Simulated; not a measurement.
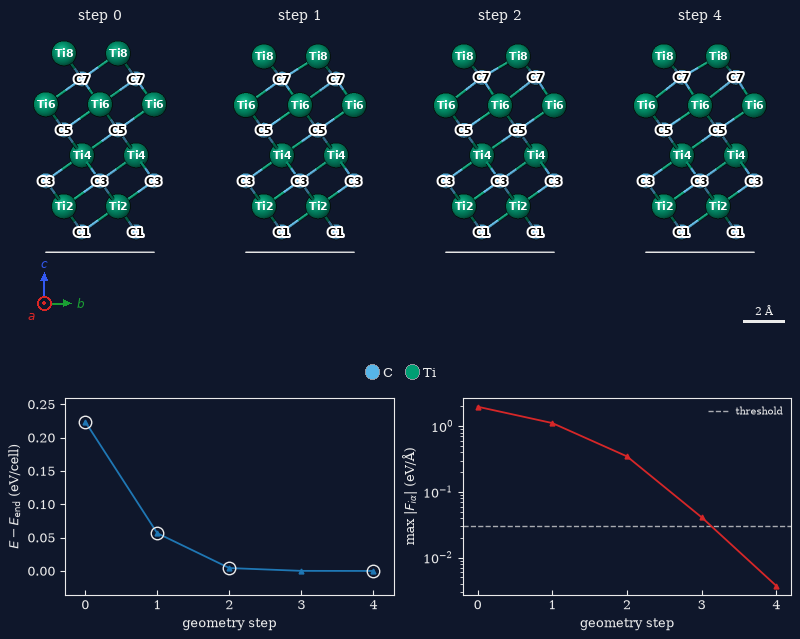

Frames of a constrained relaxation of a slab of composition TiC (cut from the Fm-3m phase), marked on the history of the run. Style: ball-and-stick. Shown: the 3 × 2 repeat of the cell, outlined in the plane, without the vacuum, along the a axis.

Case: clean slab, lower half held. The slab is the (1 1 1) face of TiC. 4 atoms are held fixed.

These are results of DFT r2SCAN, scalar-relativistic, plane waves, PAW, not measurements.

Input file:
```yaml
crystal:
  lattice:
    - [3.060358149, 0.0, 0.0]
    - [-1.5301790745, 2.6503479017, 0.0]
    - [0.0, 0.0, 25.7457018777]
  atoms:
    - { symbol: C, position: [0.3333333333, 0.6666666667, 0.3301521955] }
    - { symbol: Ti, position: [0.6666666667, 0.3333333333, 0.3786801397] }
    - { symbol: C, position: [0.0, 0.0, 0.4272080838] }
    - { symbol: Ti, position: [0.3333333333, 0.6666666667, 0.4757360279] }
    - { symbol: C, position: [0.6666666667, 0.3333333333, 0.5242639721] }
    - { symbol: Ti, position: [0.0, 0.0, 0.5727919162] }
    - { symbol: C, position: [0.3333333333, 0.6666666667, 0.6213198603] }
    - { symbol: Ti, position: [0.6666666667, 0.3333333333, 0.6698478045] }
basis:
  ecutwfc: 500
kpoints:
  mp_grid: { grid: [12, 12, 1] }
hamiltonian:
  xc: r2scan
scf:
  occupations: { method: gaussian, width: 0.1 }
output:
  forces: true
  eigenvalues: true
  write_density: true
  write_potential: true
  elf: true
  volumetric_format: npy
relax:
  adjacent_minimum: "off"
  f_tol: 0.03
  max_steps: 70
  constraints: [{ sites: [0, 1, 2, 3] }]
efield:
  axis: 3
  dipole_correction: true
  ramp_width: 0.04
```

Command:
```bash
dft run input.yaml --threads 2 --pin off --max-ram 5120MiB --backend cpu --events-out ev --progress --plain --runs-dir out
```

### What happens along the run?

Over 4 geometry steps the energy falls by 0.224 eV per cell of the calculation. Largest force component left free by the constraints: 2 eV/Å at the start, 0.0037 eV/Å at the end. The atom that moves furthest is Ti8 (0.14 Å along the normal (−c)). Largest moves by element: Ti 0.14 Å, C 0.08 Å. The cell doesn't change. Some distances before and after: C7–Ti8 2.164 → 2.045 Å, Ti6–C7 2.164 → 2.241 Å, Ti6–Ti8 3.060 → 2.986 Å, Ti4–Ti6 3.060 → 3.017 Å. Among the angles between lasting bonds that change: Ti6–C7–Ti8 180.0° → 172.3°, C7–Ti8–C7 90.0° → 96.9°, Ti8–C7–Ti8 90.0° → 96.9°. Cost: 50 s on 2 threads of Intel(R) Xeon(R) 6975P-C (Granite Rapids), on a shared host, peak memory 1 GiB. From step 0 to 1: Ti8 moves most (0.15 Å), energy −0.167 eV per cell of the calculation. From step 1 to 2: C7 moves most (0.08 Å), energy −52.3 meV per cell of the calculation. From step 2 to 4: C5 moves most (0.02 Å), energy −4.3 meV per cell of the calculation.

```
step  E − E(0), meV/atom  largest force component, eV/Å
   0                0.00                         1.9854
   1              -20.93                         1.1194
   2              -27.46                         0.3479
   3              -27.99                         0.0411
   4              -28.01                         0.0037
```
